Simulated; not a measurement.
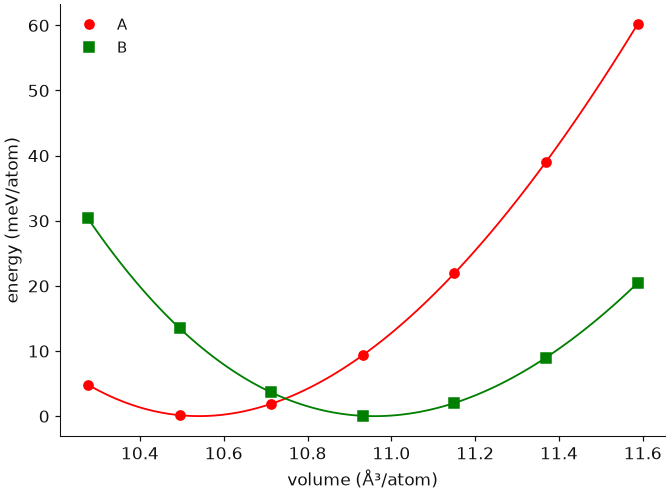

The figure compares two calculations of the energy against volume, each curve from its own zero. The first is for AlNi₃, space group Pm-3m (No. 221).

The cell holds 4 atoms.

Method: plane-wave DFT, collinear spins; energies at scaled volumes of the given cell, shape and fractions fixed, counted from the fit's minimum, third-order Birch-Murnaghan fit. Level: LDA, collinear spin.

k mesh 8×8×8; occupations Fermi–Dirac; smearing width 0.05 eV; potentials built-in PAW; wave cutoff 420 eV; density cutoff 1680 eV.

In the second, the level changes from LDA to r2SCAN. The second calculation uses wave cutoff 500.0 eV.

### Which of A and B is the second calculation, and what did the change do?

B. The equilibrium volume rises from 10.54 to 10.96 Å³/atom (+4.0 %) and the bulk modulus falls from 221 to 202 GPa (−8.6 %).

For r2SCAN, limits of the calculation: state may lie high.

V0 and the bulk modulus come from third-order Birch–Murnaghan fits.

Time and hardware: 16 timed runs behind this (inputs of 4 atoms) took 6.3 s to 2.2 min of wall time each (median 17 s), on 1 to 2 threads of AMD EPYC 7R43 (Zen 3) or Intel Xeon at 2.3 GHz. The hosts were shared, and the program was a development build.
